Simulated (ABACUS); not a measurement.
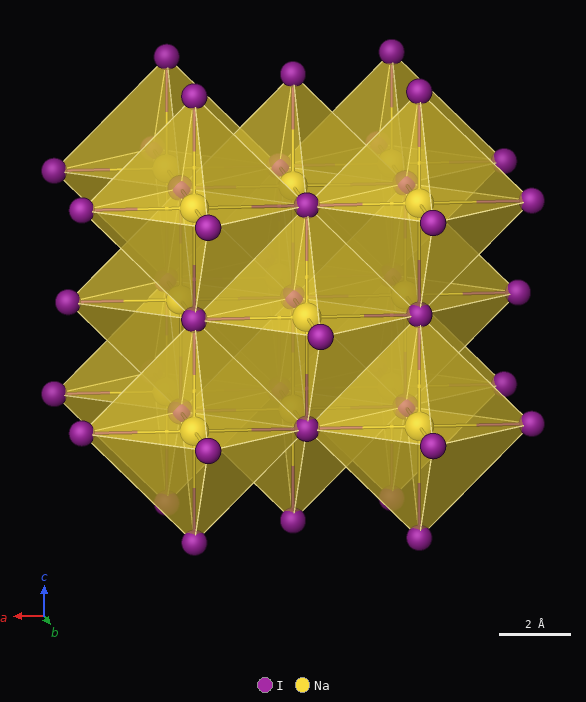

Fig. 1: The input geometry (polyhedral view of the cell 4 times as large as that of the calculation, set on its symmetry axes, seen at an oblique angle; polyhedra are completed across the faces of the cell).

## Band-structure run, with input and output: NaI

System: NaI (Fm-3m, 2 atoms in the cell).
Method: Kohn-Sham DFT of a periodic cell, PBE, PseudoDojo NC SR 0.5 PBE standard, no spin polarisation (ABACUS 3.10.1).

The structure derives from an entry of the Crystallography Open Database. It belongs to a series of runs on one base structure; here: bands on the converged density.

### What the program printed
```
ABACUS v3.10.1

               Atomic-orbital Based Ab-initio Computation at UStc

 ------------------------------------------------------------------------------------

 READING GENERAL INFORMATION
                           global_out_dir = OUT.NaI/
                           global_in_card = INPUT
                               pseudo_dir = ./
                              orbital_dir = ./
                                    DSIZE = 4
                                    GSIZE = 1

 READING UNITCELL INFORMATION
                                    ntype = 2
                  lattice constant (Bohr) = 8.6492
              lattice constant (Angstrom) = 4.57696

 READING ATOM TYPE 1
                               atom label = I
                      L=0, number of zeta = 3
                      L=1, number of zeta = 3
                      L=2, number of zeta = 2
                      L=3, number of zeta = 1
             number of atom for this type = 1

 READING ATOM TYPE 2
                               atom label = Na
                      L=0, number of zeta = 4
                      L=1, number of zeta = 3
                      L=2, number of zeta = 2
                      L=3, number of zeta = 1
             number of atom for this type = 1

                        TOTAL ATOM NUMBER = 2
CARTESIAN COORDINATES ( UNIT =       8.649202344600 Bohr ).
    atom                   x                   y                   z     mag                  vx                  vy                  vz
tauc_I1            0.7071067812        0.7071067812        0.7071067812  0.0000        0.0000000000        0.0000000000        0.0000000000
tauc_Na1            0.0000000000        0.0000000000        0.0000000000  0.0000        0.0000000000        0.0000000000        0.0000000000

                          Volume (Bohr^3) = 457.523
                             Volume (A^3) = 67.7979

 Lattice vectors: (Cartesian coordinate: in unit of a_0)
                   +0           +0.707107           +0.707107
            +0.707107                  +0           +0.707107
            +0.707107           +0.707107                  +0
 Reciprocal vectors: (Cartesian coordinate: in unit of 2 pi/a_0)
            -0.707107           +0.707107           +0.707107
            +0.707107           -0.707107           +0.707107
            +0.707107           +0.707107           -0.707107
 The esolver type has been set to : ksdft_lcao

                PAO radial cut off (Bohr) = 10

 Read in pseudopotential file is I.upf
                     pseudopotential type = NC
          exchange-correlation functional = PBE
                 nonlocal core correction = 1
                        valence electrons = 7
                                     lmax = 3
                           number of zeta = 2
                     number of projectors = 8
                           L of projector = 0
                           L of projector = 0
                           L of projector = 1
                           L of projector = 1
                           L of projector = 2
                           L of projector = 2
                           L of projector = 3
                           L of projector = 3
                PAO radial cut off (Bohr) = 10

 Read in pseudopotential file is Na.upf
                     pseudopotential type = NC
          exchange-correlation functional = PBE
                 nonlocal core correction = 0
                        valence electrons = 9
                                     lmax = 1
                           number of zeta = 3
                     number of projectors = 4
                           L of projector = 0
                           L of projector = 0
                           L of projector = 1
                           L of projector = 1
     initial pseudo atomic orbital number = 9

 SETUP THE ELECTRONS NUMBER
             electron number of element I = 7
       total electron number of element I = 7
            electron number of element Na = 9
      total electron number of element Na = 9
            AUTOSET number of electrons:  = 16
                           occupied bands = 8
                                   NLOCAL = 59
                                   NBANDS = 18
                                   NBANDS = 18
                                   NLOCAL = 59

%%%%%%%%%%%%%%%%%%%%%%%%%%%%%%%%%%%%%%%%%%%%%%%%%%%%%%%%%%%%%%%%%%%%%%%%%%%%%%%%%%%%%%%%%%%%%%%%%%%%%%%%%%
 Warning: the number of valence electrons in pseudopotential > 1 for Na: [Ne] 3s1
 Pseudopotentials with additional electrons can yield (more) accurate outcomes, but may be less efficient.
 If you're confident that your chosen pseudopotential is appropriate, you can safely ignore this warning.
%%%%%%%%%%%%%%%%%%%%%%%%%%%%%%%%%%%%%%%%%%%%%%%%%%%%%%%%%%%%%%%%%%%%%%%%%%%%%%%%%%%%%%%%%%%%%%%%%%%%%%%%%%

 SETUP THE PLANE WAVE BASIS
 energy cutoff for charge/potential (unit:Ry) = 400
            fft grid for charge/potential = [ 60, 60, 60 ]
                        fft grid division = [ 3, 3, 3 ]
        big fft grid for charge/potential = [ 20, 20, 20 ]
                                     nbxx = 2000
                                     nrxx = 54000

 SETUP PLANE WAVES FOR CHARGE/POTENTIAL
                    number of plane waves = 62007
                         number of sticks = 2065

 PARALLEL PW FOR CHARGE/POTENTIAL
     PROC   COLUMNS(POT)             PW
        1            516          15503
        2            517          15503
        3            516          15501
        4            516          15500
 --------------- sum -------------------
        4           2065          62007
                            number of |g| = 503
                                  max |g| = 757.5
                                  min |g| = 4

----------- Double Check Mixing Parameters Begin ------------
mixing_type: broyden
mixing_beta: 0.7
mixing_gg0: 1
mixing_gg0_min: 0.1
mixing_ndim: 8
----------- Double Check Mixing Parameters End ------------

 SETUP K-POINTS
                                    nspin = 1
                                   nkstot = 102
K-POINTS DIRECT COORDINATES
 KPOINTS    DIRECT_X    DIRECT_Y    DIRECT_Z  WEIGHT
       1  0.00000000  0.00000000  0.00000000  1.0000
       2  0.05000000  0.00000000  0.05000000  1.0000
       3  0.10000000  0.00000000  0.10000000  1.0000
       4  0.15000000  0.00000000  0.15000000  1.0000
       5  0.20000000  0.00000000  0.20000000  1.0000
       6  0.25000000  0.00000000  0.25000000  1.0000
       7  0.30000000  0.00000000  0.30000000  1.0000
       8  0.35000000  0.00000000  0.35000000  1.0000
       9  0.40000000  0.00000000  0.40000000  1.0000
      10  0.45000000  0.00000000  0.45000000  1.0000
      11  0.50000000  0.00000000  0.50000000  1.0000
      12  0.50000000  0.02500000  0.52500000  1.0000
      13  0.50000000  0.05000000  0.55000000  1.0000
      14  0.50000000  0.07500000  0.57500000  1.0000
      15  0.50000000  0.10000000  0.60000000  1.0000
      16  0.50000000  0.12500000  0.62500000  1.0000
      17  0.50000000  0.15000000  0.65000000  1.0000
      18  0.50000000  0.17500000  0.67500000  1.0000
      19  0.50000000  0.20000000  0.70000000  1.0000
      20  0.50000000  0.22500000  0.72500000  1.0000
      21  0.50000000  0.25000000  0.75000000  1.0000
      22  0.48750000  0.26250000  0.75000000  1.0000
      23  0.47500000  0.27500000  0.75000000  1.0000
      24  0.46250000  0.28750000  0.75000000  1.0000
      25  0.45000000  0.30000000  0.75000000  1.0000
      26  0.43750000  0.31250000  0.75000000  1.0000
      27  0.42500000  0.32500000  0.75000000  1.0000
      28  0.41250000  0.33750000  0.75000000  1.0000
      29  0.40000000  0.35000000  0.75000000  1.0000
      30  0.38750000  0.36250000  0.75000000  1.0000
[... 72 further k points ...]

           k-point number in this process = 102
       minimum distributed K point number = 102

[... K-POINTS CARTESIAN COORDINATES: 102 rows ...]

[... K-POINTS DIRECT COORDINATES: 102 rows ...]

 SETUP PLANE WAVES FOR WAVE FUNCTIONS
     energy cutoff for wavefunc (unit:Ry) = 100
              fft grid for wave functions = [ 60, 60, 60 ]
                    number of plane waves = 9185
                         number of sticks = 583

 PARALLEL PW FOR WAVE FUNCTIONS
     PROC   COLUMNS(POT)             PW
        1            146           2297
        2            146           2296
        3            146           2297
        4            145           2295
 --------------- sum -------------------
        4            583           9185

 SET NONLOCAL PSEUDOPOTENTIAL PROJECTORS
 SET NONLOCAL PSEUDOPOTENTIAL PROJECTORS
 max number of nonlocal projetors among all species is 8

 -------------------------------------------
 NONSELF-CONSISTENT
 -------------------------------------------

 SETUP SEARCHING RADIUS FOR PROGRAM TO SEARCH ADJACENT ATOMS
                  longest orb rcut (Bohr) = 9
   longest nonlocal projector rcut (Bohr) = 2.3
                     search radius (Bohr) = 22.6
              searching radius is (Bohr)) = 22.6
         searching radius unit is (Bohr)) = 8.65
                         PeriodicBoundary = 1
                        Radius(unit:lat0) = 2.61
                                   glayer = [ 5, 5, 5 ]
                             glayer_minus = [ 4, 4, 4 ]

Find the coordinate range of the input atom(unit:lat0).
                                  min_tau = [ -5.66, -5.66, -5.66 ]
                                  max_tau = [ 6.36, 6.36, 6.36 ]
                                BoxNumber = [ 9, 9, 9 ]

 SETUP EXTENDED REAL SPACE GRID FOR GRID INTEGRATION
                          real space grid = [ 60, 60, 60 ]
                 big cell numbers in grid = [ 20, 20, 20 ]
             meshcell numbers in big cell = [ 3, 3, 3 ]
                        extended fft grid = [ 26, 26, 26 ]
                dimension of extened grid = [ 73, 73, 73 ]
                            UnitCellTotal = 125
              Atom number in sub-FFT-grid = 2
    Local orbitals number in sub-FFT-grid = 59
                                ParaV.nnr = 54450
                                 init_chg = file
 try to read charge from file
 Read in the charge density: OUT.NaI//NaI-CHARGE-DENSITY.restart

 LCAO ALGORITHM --------------- ION=   1  ELEC=   1--------------------------------
[... levels at 102 k points of this process ...]

 Density error is 0.00000000000
----------------------------------------------------------
     Energy           Rydberg                 eV
----------------------------------------------------------
 E_KohnSham     -117.5014286387      -1598.6889526269
 E_KS(sigma->0) -117.5014286387      -1598.6889526269
 E_Harris       -117.5014286387      -1598.6889526269
 E_band         -17.2195450040       -234.2839290217
 E_one_elec     -78.6468387109       -1070.0451361555
 E_Hartree      42.8774817270        583.3780673777
 E_xc           -21.7787321263       -296.3148521338
 E_Ewald        -59.9533395284       -815.7070317152
 E_entropy(-TS) -0.0000000000        -0.0000000000
 E_descf        0.0000000000         0.0000000000
 E_exx          0.0000000000         0.0000000000
 E_Fermi        0.3006353843         4.0903542472
----------------------------------------------------------

 charge density convergence is achieved
 final etot is -1598.6889526 eV
 EFERMI = 4.0903542472 eV

 STATE ENERGY(eV) AND OCCUPATIONS    NSPIN == 1
 1/102 kpoint (Cartesian) = 0.0000 0.0000 0.0000 (1941 pws)
       1       -48.7423      0.0196078
       2       -20.6648      0.0196078
       3       -20.6648      0.0196078
       4       -20.6648      0.0196078
       5       -9.21115      0.0196078
       6        1.80760      0.0196078
       7        1.80760      0.0196078
       8        1.80760      0.0196078
       9        5.45198    2.92048e-14
      10        9.79110    5.97580e-52
      11        9.79110    5.97580e-52
      12        9.79110    5.97580e-52
      13        11.6508    4.19953e-68
      14        11.6508    4.19953e-68
      15        12.3938    1.47812e-74
      16        13.3423    8.53160e-83
      17        13.3423    8.53160e-83
      18        13.3423    8.53160e-83

 2/102 kpoint (Cartesian) = 0.0000 0.070711 0.0000 (1945 pws)
       1       -48.7423      0.0196078
       2       -20.6649      0.0196078
       3       -20.6648      0.0196078
       4       -20.6648      0.0196078
       5       -9.20171      0.0196078
       6        1.71761      0.0196078
       7        1.78587      0.0196078
       8        1.78587      0.0196078
       9        5.58178    2.17806e-15
      10        9.64528    1.10391e-50
      11        9.85000    1.83962e-52
      12        9.85000    1.83962e-52
      13        11.3314    2.49826e-65
      14        11.6795    2.36565e-68
      15        12.6183    1.65771e-76
      16        13.4005    2.66522e-83
      17        13.4005    2.66522e-83
      18        13.6381    2.30197e-85

 3/102 kpoint (Cartesian) = 0.0000 0.14142 0.0000 (1944 pws)
       1       -48.7423      0.0196078
       2       -20.6652      0.0196078
       3       -20.6650      0.0196078
       4       -20.6650      0.0196078
       5       -9.17428      0.0196078
       6        1.48582      0.0196078
       7        1.72410      0.0196078
       8        1.72410      0.0196078
       9        5.92679    2.19437e-18
      10        9.30889    9.22152e-48
      11        10.0219    5.91087e-54
      12        10.0219    5.91087e-54
      13        10.7079    6.50471e-60
      14        11.7651    4.26698e-69
      15        13.1924    1.71095e-81
      16        13.5758    7.99973e-85
      17        13.5758    7.99973e-85
      18        14.2068        0.00000

 4/102 kpoint (Cartesian) = 0.0000 0.21213 0.0000 (1937 pws)
       1       -48.7423      0.0196078
       2       -20.6657      0.0196078
       3       -20.6651      0.0196078
       4       -20.6651      0.0196078
       5       -9.13144      0.0196078
       6        1.18530      0.0196078
       7        1.63147      0.0196078
       8        1.63147      0.0196078
       9        6.38918    2.11371e-22
      10        8.91889    2.25065e-44
      11        10.0742    2.07821e-54
      12        10.2937    2.57347e-56
      13        10.2937    2.57347e-56
      14        11.9062    2.53781e-70
      15        13.8701    2.22289e-87
      16        13.8701    2.22289e-87
      17        13.9832    2.31171e-88
      18        14.8119        0.00000

 5/102 kpoint (Cartesian) = 0.0000 0.28284 0.0000 (1935 pws)
       1       -48.7423      0.0196078
       2       -20.6663      0.0196078
       3       -20.6654      0.0196078
       4       -20.6654      0.0196078
       5       -9.07729      0.0196078
       6       0.874073      0.0196078
       7        1.52031      0.0196078
       8        1.52031      0.0196078
       9        6.84190    2.47046e-26
      10        8.54291    4.14969e-41
      11        9.58204    3.91095e-50
      12        10.6477    2.16784e-59
      13        10.6477    2.16784e-59
      14        12.1000    5.27115e-72
      15        14.2847        0.00000
      16        14.2847        0.00000
      17        14.9286        0.00000
      18        15.4187        0.00000

 6/102 kpoint (Cartesian) = 0.0000 0.35355 0.0000 (1936 pws)
       1       -48.7423      0.0196078
       2       -20.6670      0.0196078
       3       -20.6656      0.0196078
       4       -20.6656      0.0196078
       5       -9.01705      0.0196078
       6       0.586942      0.0196078
       7        1.40352      0.0196078
       8        1.40352      0.0196078
       9        7.09595    1.53511e-28
      10        8.20888    3.30675e-38
      11        9.41826    1.03477e-48
      12        11.0649    5.15204e-63
      13        11.0649    5.15204e-63
      14        12.3412    4.23482e-74
      15        14.8170        0.00000
      16        14.8170        0.00000
      17        16.0029        0.00000
      18        16.0402        0.00000

[... levels at 96 further k points ...]

 --------------------------------------------
 !FINAL_ETOT_IS -1598.688952626871 eV
 --------------------------------------------

 Output bands in file: OUT.NaI/BANDS_1.dat
```

### Standard output
```
ABACUS v3.10.1

               Atomic-orbital Based Ab-initio Computation at UStc

%%%%%%%%%%%%%%%%%%%%%%%%%%%%%%%%%%%%%%%%%%%%%%%%%%%%%%%%%%%%%%%%%%%%%%%%%%%%%%%%%%%%%%%%%%%%%%%%%%%%%%%%%
 Warning: the number of valence electrons in pseudopotential > 1 for Na: [Ne] 3s1
 Pseudopotentials with additional electrons can yield (more) accurate outcomes, but may be less efficient.
 If you're confident that your chosen pseudopotential is appropriate, you can safely ignore this warning.
%%%%%%%%%%%%%%%%%%%%%%%%%%%%%%%%%%%%%%%%%%%%%%%%%%%%%%%%%%%%%%%%%%%%%%%%%%%%%%%%%%%%%%%%%%%%%%%%%%%%%%%%%

 UNIFORM GRID DIM        : 60 * 60 * 60
 UNIFORM GRID DIM(BIG)   : 20 * 20 * 20
 ---------------------------------------------------------
 ---------------------------------------------------------
 SPIN    KPOINTS         PROCESSORS  THREADS     NBASE
 1       102             4           4           59
 ---------------------------------------------------------
 Use Systematically Improvable Atomic bases
 ---------------------------------------------------------
 ELEMENT ORBITALS        NBASE       NATOM       XC
 I       3s3p2d1f-8au    29          1
 Na      4s3p2d1f-9au    30          1
 ---------------------------------------------------------
 Initial plane wave basis and FFT box
 ---------------------------------------------------------
 -------------------------------------------
 NONSELF-CONSISTENT :
 -------------------------------------------
 START CHARGE      : file
 ITER       ETOT/eV          EDIFF/eV         DRHO     TIME/s
 GE1     -1.59868895e+03   0.00000000e+00   0.0000e+00   0.71
```

This output came from the following input.

### The input
```
INPUT_PARAMETERS
suffix              NaI
calculation         nscf
basis_type          lcao
pseudo_dir          ./
orbital_dir         ./
symmetry            -1
dft_functional      pbe
ecutwfc             100.0
pseudo_rcut         10
nspin               1
nbands              18
ks_solver           genelpa
smearing_method     fd
smearing_sigma      0.00367493
scf_thr             1e-07
scf_nmax            100
mixing_type         broyden
mixing_beta         0.7
init_chg            file
out_band            1
```

### File STRU
```
ATOMIC_SPECIES
I 126.9045 I.upf
Na 22.9898 Na.upf

NUMERICAL_ORBITAL
I_confined-atom_8au_3s3p2d1f.orb
Na_confined-atom_9au_4s3p2d1f.orb

LATTICE_CONSTANT
8.6492023446

LATTICE_VECTORS
0.0000000000 0.7071067812 0.7071067812
0.7071067812 0.0000000000 0.7071067812
0.7071067812 0.7071067812 0.0000000000

ATOMIC_POSITIONS
Cartesian

I
0.0
1
0.7071067812 0.7071067812 0.7071067812 1 1 1

Na
0.0
1
0.0000000000 0.0000000000 0.0000000000 1 1 1
```

### File KPT
```
K_POINTS
12
Line
0.00000000 0.00000000 0.00000000 10 // G
0.50000000 0.00000000 0.50000000 10 // X
0.50000000 0.25000000 0.75000000 10 // W
0.37500000 0.37500000 0.75000000 10 // K
0.00000000 0.00000000 0.00000000 10 // G
0.50000000 0.50000000 0.50000000 10 // L
0.62500000 0.25000000 0.62500000 10 // U
0.50000000 0.25000000 0.75000000 10 // W
0.50000000 0.50000000 0.50000000 10 // L
0.37500000 0.37500000 0.75000000 1 // K
0.62500000 0.25000000 0.62500000 10 // U
0.50000000 0.00000000 0.50000000 1 // X
```

Launched with:
```bash
OMP_NUM_THREADS=1 mpirun -np 4 abacus > log
```

### Key numbers

| quantity | value |
| --- | --- |
| outcome | converged |
| space group (tolerance 0.01 Å) | Fm-3m (225) |
| electrons treated | 16 |
| Fermi energy of the self-consistent step | 3.540 eV |
| gap on the band path | 3.64 eV |
| hardware | 4 threads of AMD EPYC (Zen 4), 16 GiB of memory available, shared host |
| wall time | 1.3 s (CPU time 5.1 s) |
| peak memory | 0.64 GiB |

### Notes

Points of doubt noted for this run: home made orbitals.
